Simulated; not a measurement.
Cell and atoms:

```
CELL_PARAMETERS angstrom
8.13961 0.00000 0.00000
0.00000 14.09774 0.00000
-2.71374 0.00000 7.67330
ATOMIC_POSITIONS crystal
Hg 0.66670 0.83351 0.50002
Hg 0.66670 0.16649 0.50002
Hg 0.66667 0.33330 0.99998
Hg 0.66667 0.66670 0.99998
Cd 0.66674 0.00000 0.00010
Hg 0.66654 0.50000 0.49995
Te 0.54174 0.66680 0.62483
Te 0.54171 0.00000 0.62607
Te 0.54199 0.16624 0.12477
Te 0.54082 0.50000 0.12468
Te 0.54199 0.83376 0.12477
Te 0.04174 0.83320 0.62483
Hg 0.16670 0.33351 0.50002
Hg 0.16670 0.66649 0.50002
Hg 0.16667 0.83330 0.99998
Hg 0.16667 0.16670 0.99998
Cd 0.16674 0.50000 0.00010
Hg 0.16654 0.00000 0.49995
Te 0.04174 0.16680 0.62483
Te 0.04171 0.50000 0.62607
Te 0.04199 0.66624 0.12477
Te 0.04082 0.00000 0.12468
Te 0.04199 0.33376 0.12477
Te 0.54174 0.33320 0.62483
```

Question: Describe what this structure looks like.

Answer: Formula: CdHg₅Te₆. It is base-centred monoclinic, space group Cm (No. 8). The cell comprises 2 formula units: 2 Cd, 10 Hg, 12 Te. Each Hg has four Te in a tetrahedral arrangement at 2.88 Å. Cd is coordinated by four Te in a tetrahedral arrangement at 2.87 Å. Taking every contact within bonding distance, one finds Te 4. The bonds build a three-dimensional framework.

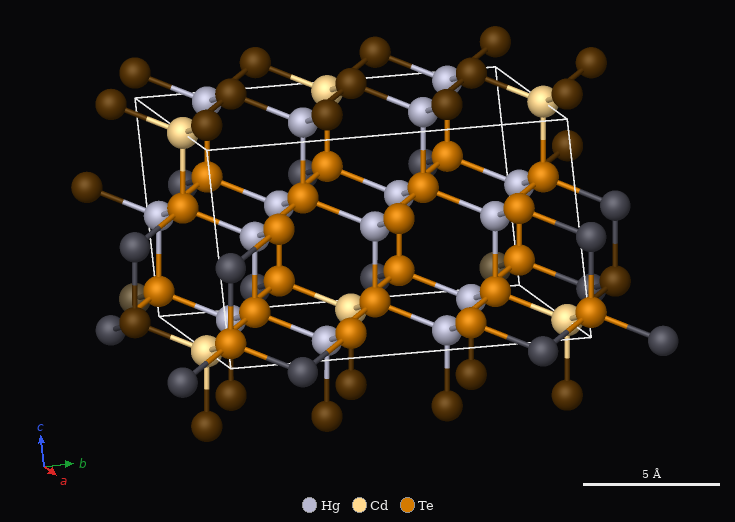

The image is a ball-and-stick drawing of a crystal, viewed slightly off an axis. Lines trace the edges of the conventional unit cell. Bonded neighbours in the next cells are drawn too, in fainter colours.

Starting structure: a structure listed in the Materials Project, with elements exchanged, so it need not be a known form of the compound. A relaxation with DFT PBE, scalar-relativistic, plane waves, PAW gave the geometry drawn.

The PBE cell relaxation behind this (12 atoms in its input) took 6.3 min of wall time on 2 threads of Intel Xeon 6975P-C (Granite Rapids), with a peak memory of 2.7 GiB. The command was `dft run input.yaml --threads 2 --pin off --max-ram 5120MiB --backend cpu --events-out ev --progress --plain --runs-dir out`. The host was shared with other jobs. The program was a development build.
